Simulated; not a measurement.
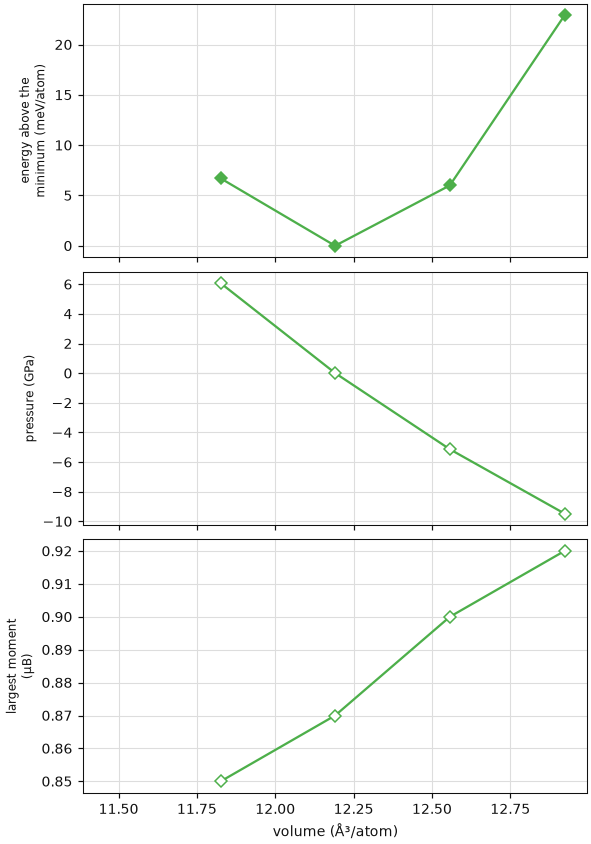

The picture above shows the energy above the minimum, pressure and largest moment against volume for BaVO₃, space group Pm-3m (No. 221).

Starting cell:
```cif
data_structure
_symmetry_space_group_name_H-M 'P 1'
_symmetry_Int_Tables_number 1
_cell_length_a 3.9356
_cell_length_b 3.9356
_cell_length_c 3.9356
_cell_angle_alpha 90.000
_cell_angle_beta 90.000
_cell_angle_gamma 90.000
_cell_volume 60.96
loop_
_atom_site_label
_atom_site_type_symbol
_atom_site_fract_x
_atom_site_fract_y
_atom_site_fract_z
_atom_site_occupancy
Ba1 Ba 0.00000 0.00000 0.00000 1
V1 V 0.50000 0.50000 0.50000 1
O1 O 0.50000 0.00000 0.50000 1
O2 O 0.00000 0.50000 0.50000 1
O3 O 0.50000 0.50000 0.00000 1
```

Computed with an electronic-structure code: third-order Birch-Murnaghan fit to density functional energies at scaled volumes of the given relaxed cell, shape and atoms relaxed at each volume (as far as symmetry leaves them free); energies count from the fitted minimum; plane waves with PAW datasets, Γ-centred k mesh. Level: r2SCAN, collinear spin. The state reached is ferromagnetic.

| setting | value |
| --- | --- |
| wave cutoff | 500 eV |
| k mesh | 10×10×10 |
| occupations | Gaussian |
| smearing width | 0.1 eV |

The point at volume 11.460 Å³/atom is left out of the plot. What does the calculation give there?

```
volume (Å³/atom)  energy above the minimum (meV/atom)  pressure (GPa)  largest moment (μB)
          11.460                                 28.5           13.22                 0.83
```

Caveats: another magnetic order may lie lower; state may not be the lowest.

Wall time of the runs with 5 atoms in the input, where recorded: r2SCAN single point (4 runs), 36 to 41 s each; r2SCAN cell relaxation, 2.1 min. They ran on one thread of Arm Neoverse V2. Launch command: `dft run input.yaml --threads 1 --pin off --max-ram 2560MiB --backend cpu --events-out ev --progress --plain --runs-dir out`. The times give a sense of scale, and aren't a controlled comparison. The hosts were shared, so the times are rough. The program was a development build.
